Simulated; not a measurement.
```cif
data_structure
_symmetry_space_group_name_H-M 'P 1'
_symmetry_Int_Tables_number 1
_cell_length_a 3.4541
_cell_length_b 5.9826
_cell_length_c 4.2925
_cell_angle_alpha 90.000
_cell_angle_beta 90.000
_cell_angle_gamma 90.000
_cell_volume 88.70
loop_
_atom_site_label
_atom_site_type_symbol
_atom_site_fract_x
_atom_site_fract_y
_atom_site_fract_z
_atom_site_occupancy
Mg1 Mg 0.50000 0.17876 0.75000 1
Mg2 Mg 0.00000 0.67876 0.75000 1
Mg3 Mg 0.00000 0.32124 0.25000 1
Mg4 Mg 0.50000 0.82124 0.25000 1
O1 O 0.50000 0.15776 0.25000 1
O2 O 0.00000 0.65776 0.25000 1
O3 O 0.00000 0.34224 0.75000 1
O4 O 0.50000 0.84224 0.75000 1
```

Space group Cmcm; a structure from a database of computed crystals, not necessarily the ambient phase; changed on purpose from its base cell (mode 5 frozen in at +0.073 Å, strain +e along z and -e/2 along x and y +0.0233); not relaxed (largest force 0.5 eV/Å); PAW files of the earlier set (soft_1).

These are results of DFT PBEsol, scalar-relativistic, plane waves, PAW, not measurements.

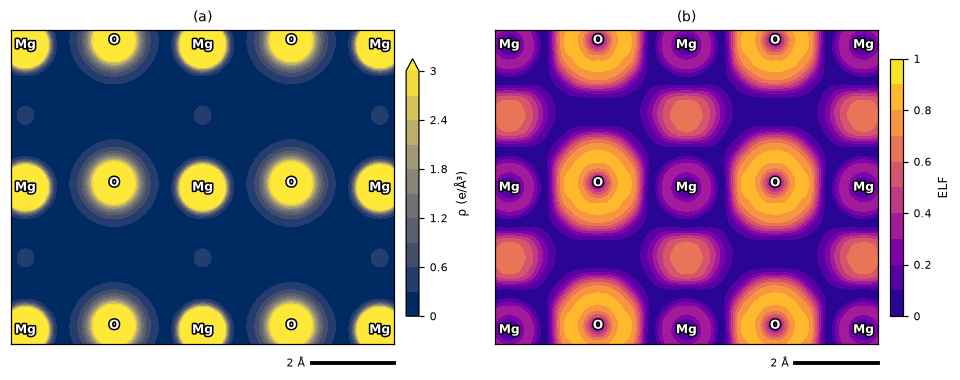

MgO. (a) valence pseudo-density; (b) ELF on the (110) plane of the conventional cell.

Core electrons are frozen (PAW), and the valence fields are smoothed inside the atomic spheres.

Question: What does the map show?

Answer:
- The section cuts through Mg and O sites.
- Mg–O (2.15 Å): ρ at the midpoint is about 0.3 e/Å³; the ELF peaks at about 0.80 in the valence shell of O, 0.7 Å from its nucleus, and is about 0.35 at the midpoint (an ionic contact with no shared pair).
- Between the atoms the lowest density in this plane is 0.06 e/Å³.

The PBEsol single point behind this (4 atoms in its input) took 2.6 s of wall time on one thread of AMD EPYC 9R45 (Zen 5), with a peak memory of 0.43 GiB. The command was `dft run input.yaml --threads 1 --pin off --max-ram 2048MiB --backend cpu --events-out ev --progress --plain --runs-dir out`. The host was shared, and the program was a development build.
